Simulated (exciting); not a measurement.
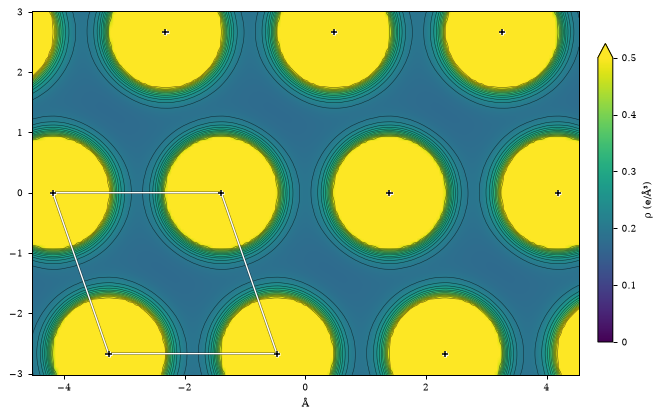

The total electron density on a plane through atoms (crosses mark nuclei in the plane).

The calculation used Kohn-Sham DFT of a periodic cell, PBE, all-electron LAPW+lo, shipped species files (exciting sodium).

Candidates:
A. Pb, a = 4.95 Å, b = 4.95 Å, c = 4.95 Å, α = 90.00°, β = 90.00°, γ = 90.00°. Space group Fm-3m.
B. In, a = 3.22 Å, b = 3.31 Å, c = 3.33 Å, α = 119.32°, β = 117.62°, γ = 90.31°. Space group P-1.
C. Ti, a = 2.79 Å, b = 2.82 Å, c = 2.84 Å, α = 108.63°, β = 108.69°, γ = 109.10°. Space group P-1.

Q: Which system is this?

A: Candidate C: Ti on the (001) plane of the conventional cell, which holds Ti. Ti–Ti (2.79 Å): the density is about 0.19 e/Å³ at the midpoint. Ti–Ti (2.82 Å): the density is about 0.19 e/Å³ at the midpoint.

Cost: 3 timed runs behind this (PBE single point) took 35 s to 11 min of wall time each, on one thread of Arm Neoverse V2 or Intel Xeon Platinum 8375C (Ice Lake). Launch command: `OMP_NUM_THREADS=1 exciting_smp`. The hosts were shared with other jobs, which can slow a run.
